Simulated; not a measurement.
# Run report: B$_{6}$CN$_{6}$O, single-point calculation (part 2 of 2)

The same run, continued: B$_{6}$CN$_{6}$O (slab, 14 atoms in the cell); DFT PBE+D3(BJ), scalar-relativistic, plane waves, PAW, PAW set soft_1, no spin polarisation; cutoff 420 eV, 6×8×1 k-mesh, Gaussian smearing of 0.05 eV. The structure derives from a Materials Project entry.

Geometry of the input (Å; fractional positions):
```
5.0108  0.0000  0.0000
-1.2527  3.3759  0.0000
0.0000  0.0000  23.4909
N  0.0225  0.0901  0.1703
N  0.5225  0.0901  0.1703
B  0.2842  0.1368  0.2003
B  0.7842  0.1368  0.2003
N  0.3069  0.2278  0.2605
N  0.8069  0.2278  0.2605
B  0.0674  0.2694  0.2889
B  0.5674  0.2694  0.2889
N  0.0866  0.3466  0.3526
N  0.5866  0.3466  0.3526
B  0.3437  0.3749  0.3806
B  0.8437  0.3749  0.3806
O  0.4687  0.3749  0.5253
C  0.4687  0.3749  0.5743
```

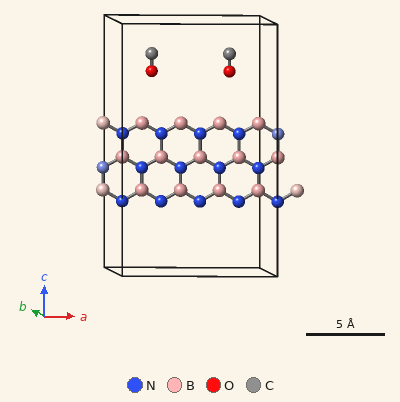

Fig. 1: The input geometry (ball-and-stick view of the 2 × 1 repeat of the cell, with the vacuum cut short, seen slightly off an axis; neighbours outside the cell are drawn fainter). An atom can appear more than once, as a periodic image.

The program's output, continued:
```
SCF iter   1: F=—  HF=-4076.338207 eV  |F-HF|=—  |Δ(HF+E_count)|=         —  Δρ=1.01e-1  dr2=1.04e2  ethr=3.10e-3  p=0.000 e·Å  D=2.45e-6 V/Å  ΔV_dip=-0.00 eV  dr2_dipole=2.43e1  V_vac-E_F(+/−)=8.57/8.57 eV  ⟨swp⟩=6.1  Hψ=5174  notcnv=0  defer=73
efield: sawtooth ramp at fractional position 0.8523 (placed from the atoms, in the widest stretch of the axis that holds none; the zero of the levels goes with the place), width 0.0400; the density the first Hamiltonian is built on has a dipole p = 0.000 e·Å; the dipole correction subtracts the counter field D = 2.45e-6 V/Å, which shifts the + side's vacuum level by -0.00 eV against the − side's; the planar-averaged density in the ramp window peaks in size at 3.0e-6 e/Å³
preconditioner: auto → Resta (q_TF=auto, 1.980 Å⁻¹)  ε∞=1.9  [insulator: Δε(μ)=3.101 eV  Ē_g=14.548 eV  σ=0.050 eV  W_gap=1.00  n_scr=56 (ndim 8)  ℏωp=13.9 eV  f_vac=0.539  D(μ)=0.00/eV (n_scr^D=0)  ε∞_Penn≈1.9  vacuum switching on, ρ_ref=1.5e-2 e/Å³]
SCF iter   2: F=—  HF=-4336.693468 eV  |F-HF|=—  |Δ(HF+E_count)|=    2.60e2  Δρ=2.92e-1  dr2=8.41e3  ethr=3.10e-3  p=2.957 e·Å  D=1.35e0 V/Å  ΔV_dip=-31.63 eV  dr2_dipole=7.68e3  V_vac-E_F(+/−)=-5.40/26.23 eV  ⟨swp⟩=32.2  Hψ=19801  notcnv=0  defer=223  recentre
preconditioner: auto → LDOS  [metal: Δε(μ)=0.026 eV  Ē_g=13.704 eV  σ=0.050 eV  W_gap=0.27  n_scr=56 (ndim 8)  ℏωp=13.4 eV  f_vac=0.559  D(μ)=4.26/eV (n_scr^D=16)  β→1.0]
SCF iter   3: F=—  HF=-4071.883847 eV  |F-HF|=—  |Δ(HF+E_count)|=    2.65e2  Δρ=8.60e-2  dr2=8.95e1  ethr=3.10e-3  p=0.037 e·Å  D=1.69e-2 V/Å  ΔV_dip=-0.40 eV  dr2_dipole=2.27e1  V_vac-E_F(+/−)=8.28/8.67 eV  ⟨swp⟩=11.6  Hψ=9740  notcnv=0  defer=184
SCF iter   4: F=—  HF=-4065.934112 eV  |F-HF|=—  |Δ(HF+E_count)|=    5.95e0  Δρ=7.22e-2  dr2=3.18e1  ethr=3.10e-3  p=0.042 e·Å  D=1.91e-2 V/Å  ΔV_dip=-0.45 eV  dr2_dipole=6.17e0  V_vac-E_F(+/−)=9.62/10.07 eV  ⟨swp⟩=6.1  Hψ=2575  notcnv=0  defer=185
SCF iter   5: F=—  HF=-4069.916105 eV  |F-HF|=—  |Δ(HF+E_count)|=    3.98e0  Δρ=1.00e-1  dr2=3.28e2  ethr=3.10e-3  p=0.184 e·Å  D=8.40e-2 V/Å  ΔV_dip=-1.97 eV  dr2_dipole=9.40e1  V_vac-E_F(+/−)=8.32/10.30 eV  ⟨swp⟩=5.3  Hψ=2788  notcnv=0  defer=199  recentre
SCF iter   6: F=—  HF=-4061.111920 eV  |F-HF|=—  |Δ(HF+E_count)|=    8.80e0  Δρ=3.65e-2  dr2=1.36e1  ethr=3.10e-3  p=0.153 e·Å  D=6.96e-2 V/Å  ΔV_dip=-1.64 eV  dr2_dipole=3.91e0  V_vac-E_F(+/−)=7.35/8.99 eV  ⟨swp⟩=5.1  Hψ=2282  notcnv=0  defer=180
SCF iter   7: F=—  HF=-4061.637574 eV  |F-HF|=—  |Δ(HF+E_count)|=   5.26e-1  Δρ=3.27e-2  dr2=5.27e1  ethr=3.10e-3  p=0.199 e·Å  D=9.06e-2 V/Å  ΔV_dip=-2.13 eV  dr2_dipole=1.75e1  V_vac-E_F(+/−)=5.31/7.43 eV  ⟨swp⟩=5.2  Hψ=2792  notcnv=0  defer=184  recentre
SCF iter   8: F=—  HF=-4061.744107 eV  |F-HF|=—  |Δ(HF+E_count)|=   1.07e-1  Δρ=5.42e-2  dr2=1.03e2  ethr=3.10e-3  p=0.135 e·Å  D=6.13e-2 V/Å  ΔV_dip=-1.44 eV  dr2_dipole=3.26e1  V_vac-E_F(+/−)=7.55/9.00 eV  ⟨swp⟩=5.3  Hψ=2308  notcnv=0  defer=179
SCF iter   9: F=—  HF=-4059.856400 eV  |F-HF|=—  |Δ(HF+E_count)|=    1.89e0  Δρ=1.40e-2  dr2=7.84e-1  ethr=3.10e-3  p=0.166 e·Å  D=7.55e-2 V/Å  ΔV_dip=-1.77 eV  dr2_dipole=2.85e-2  V_vac-E_F(+/−)=6.62/8.40 eV  ⟨swp⟩=3.6  Hψ=2427  notcnv=0  defer=176
SCF iter  10: F=—  HF=-4060.624776 eV  |F-HF|=—  |Δ(HF+E_count)|=   7.68e-1  Δρ=3.05e-2  dr2=3.94e1  ethr=1.35e-3  p=0.190 e·Å  D=8.66e-2 V/Å  ΔV_dip=-2.03 eV  dr2_dipole=1.36e1  V_vac-E_F(+/−)=5.70/7.73 eV  ⟨swp⟩=5.2  Hψ=1666  notcnv=0  defer=175  recentre
SCF iter  11: F=—  HF=-4060.263857 eV  |F-HF|=—  |Δ(HF+E_count)|=   3.61e-1  Δρ=2.26e-2  dr2=1.86e1  ethr=1.35e-3  p=0.207 e·Å  D=9.42e-2 V/Å  ΔV_dip=-2.21 eV  dr2_dipole=6.47e0  V_vac-E_F(+/−)=5.67/7.88 eV  ⟨swp⟩=2.6  Hψ=1495  notcnv=0  defer=170
SCF iter  12: F=—  HF=-4059.952893 eV  |F-HF|=—  |Δ(HF+E_count)|=   3.11e-1  Δρ=1.64e-2  dr2=8.99e0  ethr=1.35e-3  p=0.253 e·Å  D=1.15e-1 V/Å  ΔV_dip=-2.70 eV  dr2_dipole=3.08e0  V_vac-E_F(+/−)=5.47/8.18 eV  ⟨swp⟩=3.0  Hψ=1139  notcnv=0  defer=166
SCF iter  13: F=—  HF=-4060.015446 eV  |F-HF|=—  |Δ(HF+E_count)|=   6.26e-2  Δρ=2.89e-2  dr2=3.08e1  ethr=1.35e-3  p=0.284 e·Å  D=1.29e-1 V/Å  ΔV_dip=-3.04 eV  dr2_dipole=1.00e1  V_vac-E_F(+/−)=5.62/8.67 eV  ⟨swp⟩=3.6  Hψ=1507  notcnv=0  defer=179  recentre
SCF iter  14: F=—  HF=-4060.006708 eV  |F-HF|=—  |Δ(HF+E_count)|=   8.74e-3  Δρ=1.84e-2  dr2=1.09e1  ethr=1.35e-3  p=0.244 e·Å  D=1.11e-1 V/Å  ΔV_dip=-2.61 eV  dr2_dipole=3.65e0  V_vac-E_F(+/−)=5.48/8.09 eV  ⟨swp⟩=3.8  Hψ=1377  notcnv=0  defer=182
SCF iter  15: F=—  HF=-4059.829083 eV  |F-HF|=—  |Δ(HF+E_count)|=   1.78e-1  Δρ=1.18e-2  dr2=4.46e0  ethr=1.35e-3  p=0.282 e·Å  D=1.28e-1 V/Å  ΔV_dip=-3.02 eV  dr2_dipole=1.52e0  V_vac-E_F(+/−)=5.28/8.30 eV  ⟨swp⟩=1.6  Hψ=1283  notcnv=0  defer=175
SCF iter  16: F=—  HF=-4059.752796 eV  |F-HF|=—  |Δ(HF+E_count)|=   7.63e-2  Δρ=2.37e-3  dr2=1.97e-2  ethr=1.35e-3  p=0.306 e·Å  D=1.39e-1 V/Å  ΔV_dip=-3.28 eV  dr2_dipole=1.31e-3  V_vac-E_F(+/−)=5.19/8.47 eV  ⟨swp⟩=1.6  Hψ=1029  notcnv=0  defer=177
SCF iter  17: F=—  HF=-4059.760134 eV  |F-HF|=—  |Δ(HF+E_count)|=   7.34e-3  Δρ=5.08e-3  dr2=7.51e-1  ethr=3.40e-5  p=0.296 e·Å  D=1.35e-1 V/Å  ΔV_dip=-3.17 eV  dr2_dipole=2.56e-1  V_vac-E_F(+/−)=5.27/8.43 eV  ⟨swp⟩=2.5  Hψ=1796  notcnv=0  defer=176
SCF iter  18: F=—  HF=-4059.750547 eV  |F-HF|=—  |Δ(HF+E_count)|=   9.59e-3  Δρ=1.12e-3  dr2=4.64e-2  ethr=3.40e-5  p=0.308 e·Å  D=1.40e-1 V/Å  ΔV_dip=-3.29 eV  dr2_dipole=1.74e-2  V_vac-E_F(+/−)=5.22/8.51 eV  ⟨swp⟩=1.8  Hψ=1103  notcnv=0  defer=176
SCF iter  19: F=—  HF=-4059.750548 eV  |F-HF|=—  |Δ(HF+E_count)|=   7.66e-7  Δρ=1.22e-3  dr2=4.00e-2  ethr=3.40e-5  p=0.301 e·Å  D=1.37e-1 V/Å  ΔV_dip=-3.22 eV  dr2_dipole=1.31e-2  V_vac-E_F(+/−)=5.27/8.49 eV  ⟨swp⟩=1.5  Hψ=1010  notcnv=0  defer=172
SCF iter  20: F=—  HF=-4059.750076 eV  |F-HF|=—  |Δ(HF+E_count)|=   4.71e-4  Δρ=4.00e-4  dr2=4.59e-3  ethr=3.40e-5  p=0.302 e·Å  D=1.37e-1 V/Å  ΔV_dip=-3.23 eV  dr2_dipole=1.36e-3  V_vac-E_F(+/−)=5.27/8.50 eV  ⟨swp⟩=1.3  Hψ=988  notcnv=0  defer=170
SCF iter  21: F=—  HF=-4059.750034 eV  |F-HF|=—  |Δ(HF+E_count)|=   4.23e-5  Δρ=1.33e-4  dr2=4.18e-4  ethr=7.91e-6  p=0.301 e·Å  D=1.37e-1 V/Å  ΔV_dip=-3.22 eV  dr2_dipole=1.39e-4  V_vac-E_F(+/−)=5.28/8.51 eV  ⟨swp⟩=1.1  Hψ=952  notcnv=0  defer=170
SCF iter  22: F=—  HF=-4059.750032 eV  |F-HF|=—  |Δ(HF+E_count)|=   1.86e-6  Δρ=5.03e-5  dr2=5.57e-5  ethr=7.21e-7  p=0.301 e·Å  D=1.37e-1 V/Å  ΔV_dip=-3.22 eV  dr2_dipole=2.32e-5  V_vac-E_F(+/−)=5.28/8.51 eV  ⟨swp⟩=1.5  Hψ=1059  notcnv=0  defer=170
SCF iter  23: F=—  HF=-4059.750174 eV  |F-HF|=—  |Δ(HF+E_count)|=   1.42e-4  Δρ=1.06e-5  dr2=1.19e-6  ethr=9.60e-8  p=0.301 e·Å  D=1.37e-1 V/Å  ΔV_dip=-3.22 eV  dr2_dipole=1.32e-7  V_vac-E_F(+/−)=5.29/8.51 eV  ⟨swp⟩=1.9  Hψ=1087  notcnv=0  defer=169
SCF iter  24: F=—  HF=-4059.750174 eV  |F-HF|=—  |Δ(HF+E_count)|=   2.31e-7  Δρ=3.71e-6  dr2=1.44e-7  ethr=2.06e-9  p=0.301 e·Å  D=1.37e-1 V/Å  ΔV_dip=-3.22 eV  dr2_dipole=2.85e-9  V_vac-E_F(+/−)=5.29/8.50 eV  ⟨swp⟩=2.1  Hψ=1380  notcnv=0  defer=169
SCF iter  25: F=-4059.750174 eV  HF=-4059.750174 eV  |F-HF|=7.99e-8  |Δ(HF+E_count)|=   1.25e-7  Δρ=1.92e-6  dr2=3.25e-8  ethr=1.72e-10  p=0.301 e·Å  D=1.37e-1 V/Å  ΔV_dip=-3.22 eV  dr2_dipole=9.80e-9  V_vac-E_F(+/−)=5.29/8.50 eV  ⟨swp⟩=28.7  Hψ=11893  notcnv=0
SCF 1 converged in 25 iterations: F = -4059.750174 eV  dr2 = 3.25e-8
  greatest PAW one-centre occupation: 0.892 electrons in one spin orbital (limit 2), on the O atom at site 12 (counted from 0), in its partial waves of l = 0
WARN: The output density's exchange-correlation potential varies sharply where the density is thin. Do not read a vacuum level from v_tot or v_xc, or from such a field of the output density. On a cell that repeats whose density bears no net charge and no dipole along the vacuum's axis use v_es (v_loc + v_h of the components); under efield.dipole_correction with no amplitude use v_es + v_field, which holds any external_charges[].barrier, or the levels of the report's work_function block, which leave it out; under a non-zero efield.amplitude the vacuum is tilted and has no level; on a cell that repeats and bears such a dipole with no correction it is tilted too, and efield.dipole_correction with no amplitude gives each side of its ramp a level where efield: is served; in a cell that repeats whose density bears a net charge (total_charge, or a fill off its count) it is curved and has none; of a slab under crystal.periodic whose density bears no net charge use v_es, which has a level on each side, short of where the two are joined; of another it falls or rises all the way out and has none; of a slab beside external_charges read slab_vacuum_level instead, which it has where they leave it neutral. The grid or the basis barely resolves most such structure, and the values can differ between equally converged runs; as a rule a tighter scf.convergence.dr2_threshold does not remove it. Where the density itself ripples (under the LDA too) a higher basis.ecutwfc lessens it. The files hold the spikes' plane waves up to the density's cutoff. Files: v_tot_of_output_density and the like, and their columns of v_z.tsv (output.write_potential); v_xc_of_output_density and the like, and their columns of v_comp_z.tsv (output.write_potential_components). Measured: with its Gaussian average of σ = 0.25 Å subtracted twice, the exchange-correlation potential is over 0.1 eV at 585 of the grid points where the equally averaged density (valence and model cores) is under 1e-3 e/Å³, and 1.27 eV at the most among them, at an averaged density of 9.7e-4 e/Å³. The input density's (outcome.potential() and, of a run that writes arrays, v_tot and v_xc) is over 0.1 eV, so measured, at 763 points of its own thin density, 1.27 eV at the most. See output.write_potential in the manual, Limitations
SCF converged after 25 iterations
Free energy (F): -4059.750174 eV
Harris-Foulkes:  -4059.750174 eV  (|F-HF|=7.99e-8)
Internal energy: -4059.737274 eV  (E = F + TS)
E sigma→0 (E₀):  -4059.743724 eV
Entropy (-TS):   -0.012901 eV (-0.921 meV/atom)
Fermi energy:    -2.374674 eV
Dipole field:    D = 0.136808 V/Å  (p = 0.300432 e·Å, saw-weighted, corrected)
Work function:   Φ+ = 5.2899 eV   Φ− = 8.5036 eV
Levels:          The Fermi level and band energies are counted from a zero that moves with the ramp; work functions are not
--- Per-component energies (eV) ---
  E_band       = -626.769000
  E_kinetic    = 1308.238877
  E_local      = -27258.115636  (includes V_loc(G=0)·N_el)
  E_nonlocal   = 341.859420
  E_hartree    = 12986.030220
  E_xc         = -656.321480
  E_vxc        = -810.556126  (∫ρ·V_xc dr)
  E_paw        = -1501.665662  (= ΣΔE_a)
  E_vpaw       = -190.247085  (= ΣTr[D̂ρ^β])
  E_aug_tail   = 0.006187  (compensation charges beyond the density's cutoff)
  E_efield     = 0.020551  (sawtooth field / dipole correction)
  E_vefield    = 9.973704  (∫n·V_field dr)
  E_ewald      = 10721.631862
  E_disp       = -1.421612  (pairwise vdW)
  E_smearing   = -0.012901  (= −TS)
  E_closure    = 0.000000  (closes the sum)
  Σ components = -4059.750174   (vs F -4059.750174, Δ=0.00e0)
--- Forces (eV/Å), atoms counted from 1 ---
  atom   1  N      0.00143017     0.24618320     1.78182105
  atom   2  N     -0.00157668     0.24602832     1.78009703
  atom   3  B     -0.00073588    -0.67365504    -3.91257149
  atom   4  B      0.00077141    -0.67449106    -3.91870048
  atom   5  N     -0.00040474     0.42585005     2.14078223
  atom   6  N     -0.00073925     0.42843129     2.14806996
  atom   7  B      0.00986856    -0.00378996    -0.01425230
  atom   8  B     -0.00969194    -0.01091082    -0.02744417
  atom   9  N      0.02061405    -0.00215486    -0.06432997
  atom  10  N     -0.02066422     0.00828129     0.06851374
  atom  11  B     -0.07475887    -0.00421587    -0.08583251
  atom  12  B      0.07049603     0.01651667     0.07031900
  atom  13  O      0.00764288    -0.00304783     1.54453546
  atom  14  C     -0.00225179     0.00094934    -1.51097154
  max |Σ_I F_I| component: 3.60e-5 eV/Å
--- Band table (eV; the first three rows and the last of 26) ---
  k-point 0: bands = ["-26.6289", "-21.9081", "-20.3523", "-19.6645", "-18.8633", "-17.1120", "-15.9670", "-13.3979", "-12.2419", "-12.1203", "-11.7646", "-10.1677", "-9.8860", "-9.2528", "-9.0029", "-8.7296", "-8.4527", "-8.2585", "-8.1584", "-7.2711", "-6.8637", "-6.5850", "-5.8911", "-4.9750", "-4.4126", "-3.9226", "-3.2243", "-2.9171", "-2.3699", "-2.1612", "-2.0033", "-0.9174", "0.3050", "0.6164", "0.9184", "1.8712", "2.3193", "2.3828", "2.6890", "2.7689", "3.8671", "4.3218", "5.0625"]
  k-point 1: bands = ["-26.6246", "-21.8728", "-20.3238", "-19.6651", "-18.8629", "-17.0850", "-15.9666", "-13.3948", "-12.2407", "-12.0936", "-11.7526", "-10.1646", "-9.8880", "-9.2464", "-9.0852", "-8.7371", "-8.5671", "-8.3794", "-8.2579", "-7.2776", "-6.8424", "-6.7965", "-5.9529", "-4.9654", "-4.4187", "-4.1233", "-3.1159", "-2.9184", "-2.3244", "-2.1624", "-2.0116", "-0.8153", "0.3109", "0.6807", "0.6992", "2.0327", "2.4146", "2.6115", "2.7483", "2.9743", "4.0025", "4.5357", "5.1486"]
  k-point 2: bands = ["-26.6141", "-21.7853", "-20.2539", "-19.6658", "-18.8625", "-17.0188", "-15.9662", "-13.3917", "-12.2395", "-12.0291", "-11.7236", "-10.1615", "-9.8901", "-9.2744", "-9.2415", "-9.2287", "-8.7551", "-8.3848", "-8.2573", "-7.4138", "-7.2932", "-6.6441", "-6.0103", "-4.9601", "-4.6032", "-4.4334", "-2.9197", "-2.8859", "-2.1793", "-2.1630", "-2.0180", "-0.7097", "0.2081", "0.3630", "0.7500", "1.4171", "2.8038", "3.0675", "3.3642", "3.5839", "4.5638", "5.0144", "5.1516"]
  k-point 25: bands = ["-26.5992", "-20.9215", "-20.9101", "-19.5311", "-19.5269", "-16.4222", "-16.4213", "-11.7121", "-11.6488", "-11.6300", "-11.1625", "-11.1590", "-9.7508", "-9.7469", "-9.5029", "-9.2097", "-8.6468", "-8.6393", "-8.4980", "-8.4942", "-6.8963", "-6.8953", "-6.8086", "-6.8049", "-6.4337", "-3.9266", "-3.9254", "-2.5365", "-2.5356", "-2.1368", "-2.1031", "-0.3398", "0.3776", "0.5901", "0.6076", "2.8801", "2.8851", "4.7217", "4.8369", "5.2208", "5.2248", "5.8400", "5.9809"]
```

Summary:

- outcome: converged
- electrons treated: 58
- free energy: −4059.7502 eV
- work function, top face: 5.29 eV
- work function, bottom face: 8.50 eV
- Fermi energy: −2.375 eV
- gap on the k-point mesh: none (metallic)
- work function (upper face): 5.29 eV
- largest force (length of the vector): 3.976 eV/Å
- hardware: 1 thread of Intel Xeon (Sapphire Rapids), 32 GiB of memory available, shared host
- wall time: 81 s
- peak memory: 0.74 GiB

Notes:

Notes on the run: the exchange-correlation potential is rough where the density is thin.
